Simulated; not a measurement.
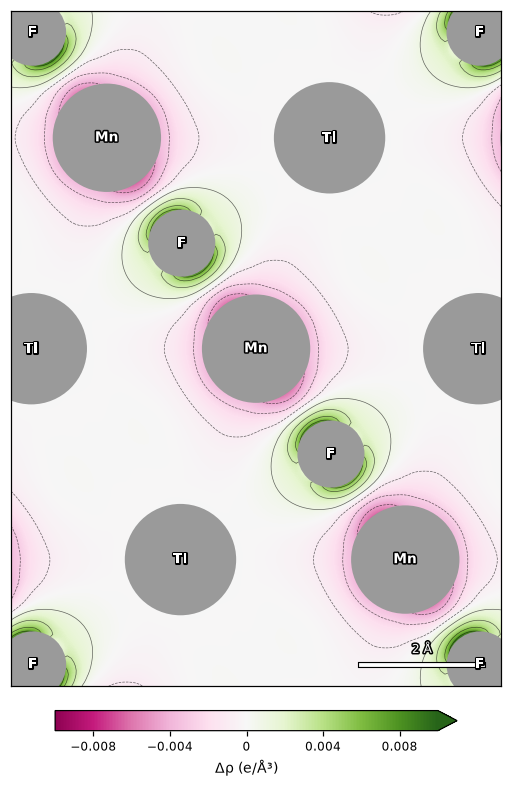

MnTlF3: difference of two self-consistent densities at the same geometry, ρ(PBE+U) − ρ(PBE), on the (110) plane of the conventional cell. Grey discs cover the cores, where the PAW densities can't be compared. Cores are masked to 0.9 Å (Mn), 0.9 Å (Tl) and 0.6 Å (F).

Space group Cm; spin-polarised. Effective Hubbard U: 3.9 eV on Mn d. Spin-orbit coupling, left out here, splits and shifts the levels of such heavy elements, by tenths of an eV up to several eV. The cell comes from a database of computed structures, not from a measurement.

Both runs: unnamed code, scalar-relativistic, plane waves and PAW, same cutoff, k-points and PAW files (made with PBE).

Q: What differs between the two levels of theory?

A: Against PBE, and outside the masked cores, the largest gain lies at the edge of the masked core of F, and the largest loss lies at the edge of the masked core of Mn.
Bader charges are Mn +1.58, Tl +0.85 and F −0.81 e with PBE and Mn +1.62, Tl +0.86 and F −0.83 e with PBE+U.
At this volume the pressure is 4 GPa with PBE and 5 GPa with PBE+U.
The gap on the mesh is 1.03 eV with PBE and 2.46 eV with PBE+U.
The integrated |spin density| goes from 5.0 to 5.0 μB in the cell of the calculation.

Time and hardware: of two timed runs behind this (inputs of 5 atoms), the shorter needed 70 s of wall time and the longer 75 s, on 2 threads of Arm Neoverse N1. Launch command: `dft run input.yaml --threads 2 --pin off --max-ram 4096MiB --backend cpu --events-out ev --progress --plain --runs-dir out`. The hosts were shared, so the times are rough. The program was a development build.
